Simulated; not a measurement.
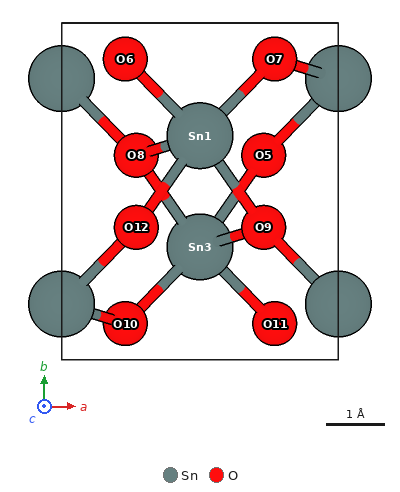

Figure 1. The input geometry of run 1 (ball-and-stick view of the cell of the calculation, along the c axis; atoms are numbered from 1 in the order of the input). Near neighbours in the crystal (not all of them lie inside the picture): Sn has 6 O at 2.06 to 2.14 Å; O has 3 Sn at 2.06 to 2.14 Å.

**SnO$_{2}$: a failed or faulty run and its cure**

System: SnO$_{2}$ (12 atoms in the cell, total charge −4).
Method of run 1: DFT, PBE, plane waves, PAW, no spin polarisation.

The structure derives from a Materials Project entry. Some settings of this run were made unusual or wrong on purpose. Text and figures count atoms from 1; the logs count them from 0 in places.

### Input file, run 1
```yaml
crystal:
  lattice:
    - [4.7892441803, 0.0, 0.0]
    - [0.0, 5.8241797767, 0.0]
    - [0.0, 0.0, 5.3055797786]
  atoms:
    - { symbol: Sn, position: [0.5, 0.6651682937, 0.75] }
    - { symbol: Sn, position: [0.0, 0.8348317063, 0.25] }
    - { symbol: Sn, position: [0.5, 0.3348317063, 0.25] }
    - { symbol: Sn, position: [0.0, 0.1651682937, 0.75] }
    - { symbol: O, position: [0.7301375846, 0.6070668392, 0.0781721762] }
    - { symbol: O, position: [0.2301375846, 0.8929331608, 0.9218278238] }
    - { symbol: O, position: [0.7698624154, 0.8929331608, 0.5781721762] }
    - { symbol: O, position: [0.2698624154, 0.6070668392, 0.4218278238] }
    - { symbol: O, position: [0.7301375846, 0.3929331608, 0.5781721762] }
    - { symbol: O, position: [0.2301375846, 0.1070668392, 0.4218278238] }
    - { symbol: O, position: [0.7698624154, 0.1070668392, 0.0781721762] }
    - { symbol: O, position: [0.2698624154, 0.3929331608, 0.9218278238] }
basis:
  ecutwfc: 420
kpoints:
  mp_grid: { grid: [6, 6, 6] }
hamiltonian:
  xc: pbe
scf:
  occupations: { method: gaussian, width: 0.02 }
  max_iter: 80
output:
  forces: true
  eigenvalues: true
  stress: true
total_charge: -4
```

Command:
```bash
dft run input.yaml --threads 2 --pin off --max-ram 5120MiB --backend cpu --events-out ev --progress --plain --runs-dir out
```

Hardware: 2 threads of Intel Xeon @ 2.70GHz, 189 GiB of memory available, shared host.

### Output, shortened to warnings, some set-up lines, iterations and results (run 1)
```
Basis set: ecut = 420 eV, 2895 PW (Γ), exchange–correlation on 72×80×72 points (8 copies of the dense FFT grid, shifted against one another)
Symmetry: 8 space group operations
k-points: 64 of 216
Initial density: superposition of atomic densities (neutral atoms scaled as one to the charged cell's electrons: chi_scale 0, normalization atom), corrected by the library's trained network
[...]
SCF iter   1: F=—  HF=-28588.218213 eV  |F-HF|=—  |Δ(HF+E_count)|=         —  Δρ=9.80e-2  dr2=9.75e0  ethr=1.77e-3  ⟨swp⟩=6.7  Hψ=18720  notcnv=0  defer=21
SCF iter   2: F=—  HF=-28585.165294 eV  |F-HF|=—  |Δ(HF+E_count)|=    3.05e0  Δρ=4.99e-2  dr2=2.69e0  ethr=1.77e-3  ⟨swp⟩=4.0  Hψ=12078  notcnv=0  defer=372
SCF iter   3: F=—  HF=-28583.539657 eV  |F-HF|=—  |Δ(HF+E_count)|=    1.63e0  Δρ=8.34e-3  dr2=9.15e-2  ethr=1.77e-3  ⟨swp⟩=3.0  Hψ=8088  notcnv=0  defer=372
SCF iter   4: F=—  HF=-28583.525240 eV  |F-HF|=—  |Δ(HF+E_count)|=   1.44e-2  Δρ=4.38e-3  dr2=2.58e-2  ethr=8.47e-5  ⟨swp⟩=3.0  Hψ=9081  notcnv=0  defer=372
SCF iter   5: F=—  HF=-28583.518071 eV  |F-HF|=—  |Δ(HF+E_count)|=   7.17e-3  Δρ=1.59e-3  dr2=3.73e-3  ethr=2.38e-5  ⟨swp⟩=2.5  Hψ=7779  notcnv=0  defer=372
SCF iter   6: F=—  HF=-28583.517358 eV  |F-HF|=—  |Δ(HF+E_count)|=   7.13e-4  Δρ=4.49e-4  dr2=2.93e-4  ethr=3.45e-6  ⟨swp⟩=2.0  Hψ=5847  notcnv=0  defer=372
SCF iter   7: F=—  HF=-28583.517361 eV  |F-HF|=—  |Δ(HF+E_count)|=   3.87e-6  Δρ=1.05e-4  dr2=1.05e-5  ethr=2.72e-7  ⟨swp⟩=2.8  Hψ=6824  notcnv=0  defer=372
SCF iter   8: F=—  HF=-28583.517366 eV  |F-HF|=—  |Δ(HF+E_count)|=   4.87e-6  Δρ=2.73e-5  dr2=6.04e-7  ethr=9.76e-9  ⟨swp⟩=2.0  Hψ=6056  notcnv=0  defer=372
SCF iter   9: F=-28583.517366 eV  HF=-28583.517366 eV  |F-HF|=8.70e-9  |Δ(HF+E_count)|=   1.41e-7  Δρ=3.97e-6  dr2=1.47e-8  ethr=9.26e-11  ⟨swp⟩=12.6  Hψ=22426  notcnv=0
SCF 1 converged in 9 iterations: F = -28583.517366 eV  dr2 = 1.47e-8
SCF converged after 9 iterations
Free energy (F): -28583.517366 eV
Harris-Foulkes:  -28583.517366 eV  (|F-HF|=8.70e-9)
Internal energy: -28583.515928 eV  (E = F + TS)
E sigma→0 (E₀):  -28583.516647 eV
Entropy (-TS):   -0.001438 eV (-0.120 meV/atom)
Fermi energy:    14.048865 eV
--- Per-component energies (eV) ---
  E_band       = -181.357399
  E_kinetic    = 2251.116656
  E_local      = -5774.909259  (includes V_loc(G=0)·N_el)
  E_nonlocal   = 270.700774
  E_hartree    = 3003.915615
  E_xc         = -2169.995399
  E_vxc        = -1202.889972  (∫ρ·V_xc dr)
  E_paw        = -17830.824194  (= ΣΔE_a)
  E_vpaw       = -1733.225726  (= ΣTr[D̂ρ^β])
  E_aug_tail   = 0.019778  (compensation charges beyond the density's cutoff)
  E_ewald      = -8333.539899
  E_smearing   = -0.001438  (= −TS)
  E_closure    = 0.000000  (closes the sum)
  E_deformation_potential = -69.064647  (in the stress; not in F)
  Σ components = -28583.517366   (vs F -28583.517366, Δ=0.00e0)
--- Forces (eV/Å), atoms counted from 1 ---
  atom   1  Sn     0.00000000     0.18564874     0.00000000
  atom   2  Sn     0.00000000    -0.18564874     0.00000000
  atom   3  Sn     0.00000000    -0.18564874     0.00000000
  atom   4  Sn     0.00000000     0.18564874     0.00000000
  atom   5  O      0.25289709    -0.22836259     0.03368767
  atom   6  O      0.25289709     0.22836259    -0.03368767
  atom   7  O     -0.25289709     0.22836259     0.03368767
  atom   8  O     -0.25289709    -0.22836259    -0.03368767
  atom   9  O      0.25289709     0.22836259     0.03368767
  atom  10  O      0.25289709    -0.22836259    -0.03368767
  atom  11  O     -0.25289709    -0.22836259     0.03368767
  atom  12  O     -0.25289709     0.22836259    -0.03368767
  max |Σ_I F_I| component: 1.39e-17 eV/Å
--- Stress (GPa, compression-positive) ---
       31.893141       0.000000       0.000000
        0.000000      28.726547       0.000000
        0.000000       0.000000      32.413725
  P = ⅓ Tr σ = 31.0111 GPa (310.111 kbar)
```

> What should be changed in this input?

The input was spoiled on purpose: a charge that the system can't hold (`total_charge`). So large a charge makes the cell unphysical, and its energy depends on the uniform background. The program still converged; that alone doesn't make its numbers results for the intended system.

A run of the same system that converges differs from this input as follows (lines with − go, lines with + come):
```diff
-  max_iter: 80
-total_charge: -4
```

### Output, shortened to warnings, some set-up lines, iterations and results (run 2)
```
Basis set: ecut = 420 eV, 2895 PW (Γ), exchange–correlation on 72×80×72 points (8 copies of the dense FFT grid, shifted against one another)
Symmetry: 8 space group operations
k-points: 64 of 216
Initial density: superposition of atomic densities (neutral atoms: chi_scale 0, normalization atom), corrected by the library's trained network
[...]
SCF iter   1: F=—  HF=-28635.719221 eV  |F-HF|=—  |Δ(HF+E_count)|=         —  Δρ=1.57e-3  dr2=1.87e-3  ethr=1.77e-3  ⟨swp⟩=6.3  Hψ=16506  notcnv=0  defer=37
SCF iter   2: F=—  HF=-28635.721781 eV  |F-HF|=—  |Δ(HF+E_count)|=   2.56e-3  Δρ=7.98e-4  dr2=4.48e-4  ethr=1.80e-6  ⟨swp⟩=2.0  Hψ=8262  notcnv=0  defer=416
SCF iter   3: F=—  HF=-28635.722284 eV  |F-HF|=—  |Δ(HF+E_count)|=   5.03e-4  Δρ=3.75e-4  dr2=1.17e-4  ethr=4.31e-7  ⟨swp⟩=2.4  Hψ=5988  notcnv=0  defer=179
SCF iter   4: F=—  HF=-28635.722483 eV  |F-HF|=—  |Δ(HF+E_count)|=   2.00e-4  Δρ=7.47e-5  dr2=8.52e-6  ethr=1.12e-7  ⟨swp⟩=2.1  Hψ=5802  notcnv=0  defer=179
SCF iter   5: F=—  HF=-28635.722496 eV  |F-HF|=—  |Δ(HF+E_count)|=   1.30e-5  Δρ=1.62e-5  dr2=4.16e-7  ethr=8.19e-9  ⟨swp⟩=2.4  Hψ=6448  notcnv=0  defer=179
SCF iter   6: F=-28635.722497 eV  HF=-28635.722497 eV  |F-HF|=2.10e-9  |Δ(HF+E_count)|=   5.73e-7  Δρ=7.55e-6  dr2=6.98e-8  ethr=9.62e-11  ⟨swp⟩=9.9  Hψ=17260  notcnv=0
SCF 1 converged in 6 iterations: F = -28635.722497 eV  dr2 = 6.98e-8
SCF converged after 6 iterations
Free energy (F): -28635.722497 eV
Harris-Foulkes:  -28635.722497 eV  (|F-HF|=2.10e-9)
Internal energy: -28635.722497 eV  (E = F + TS)
E sigma→0 (E₀):  -28635.722497 eV
Fermi energy:    9.225722 eV
--- Per-component energies (eV) ---
  E_band       = -275.598260
  E_kinetic    = 2156.039385
  E_local      = -5727.945677  (includes V_loc(G=0)·N_el)
  E_nonlocal   = 267.554158
  E_hartree    = 2965.145875
  E_xc         = -2106.727137
  E_vxc        = -1123.646599  (∫ρ·V_xc dr)
  E_paw        = -17856.268840  (= ΣΔE_a)
  E_vpaw       = -1777.908815  (= ΣTr[D̂ρ^β])
  E_aug_tail   = 0.019637  (compensation charges beyond the density's cutoff)
  E_ewald      = -8333.539899
  E_smearing   = -0.000000  (= −TS)
  E_closure    = -0.000000  (closes the sum)
  Σ components = -28635.722497   (vs F -28635.722497, Δ=0.00e0)
--- Forces (eV/Å), atoms counted from 1 ---
  atom   1  Sn     0.00000000    -0.00035549    -0.00000000
  atom   2  Sn     0.00000000     0.00035549     0.00000000
  atom   3  Sn    -0.00000000     0.00035549    -0.00000000
  atom   4  Sn    -0.00000000    -0.00035549     0.00000000
  atom   5  O      0.00001835     0.00043022    -0.00022890
  atom   6  O      0.00001835    -0.00043022     0.00022890
  atom   7  O     -0.00001835    -0.00043022    -0.00022890
  atom   8  O     -0.00001835     0.00043022     0.00022890
  atom   9  O      0.00001835    -0.00043022    -0.00022890
  atom  10  O      0.00001835     0.00043022     0.00022890
  atom  11  O     -0.00001835     0.00043022    -0.00022890
  atom  12  O     -0.00001835    -0.00043022     0.00022890
  max |Σ_I F_I| component: 1.52e-18 eV/Å
--- Stress (GPa, compression-positive) ---
        0.016441       0.000000       0.000000
        0.000000       0.021338       0.000000
        0.000000       0.000000       0.006432
  P = ⅓ Tr σ = 0.0147 GPa (0.147 kbar)
```

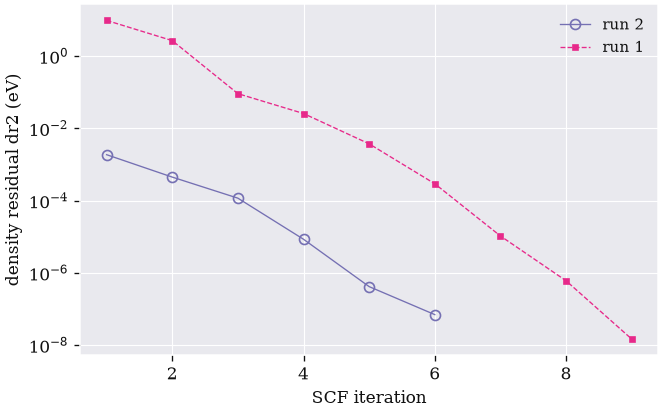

Figure 2. Convergence of the two runs: density residual dr2 against the SCF iteration. Run 2 takes 6 iterations in all, and run 1 takes 9.

### The two runs side by side

| quantity | run 1 | run 2 |
| --- | --- | --- |
| outcome | converged | converged |
| free energy per atom (eV) | −2381.9598 | −2386.3102 |
| gap on the mesh (eV) | 0.00 | 1.00 |
| pressure (GPa) | 31.01 | 0.01 |
| largest force (eV/Å) | 0.342 | 0.000 |
| SCF iterations | 9 | 6 |
| irreducible k-points | 64 | 64 |
| plane waves at Γ | 2895 | 2895 |
| wall time (shared host) | 25 s | 20 s |

The total energies belong to different systems, so their difference says nothing on which is more stable or more accurate. A gap of 1.00 eV opens on the mesh, where run 1 has none. The pressure goes from 31.01 to 0.01 GPa. The largest force goes from 0.342 to 0.000 eV/Å. A charged cell is computed with a uniform neutralising background, so its energy and pressure depend on the cell and aren't those of a real crystal. The SCF takes 6 iterations against 9.
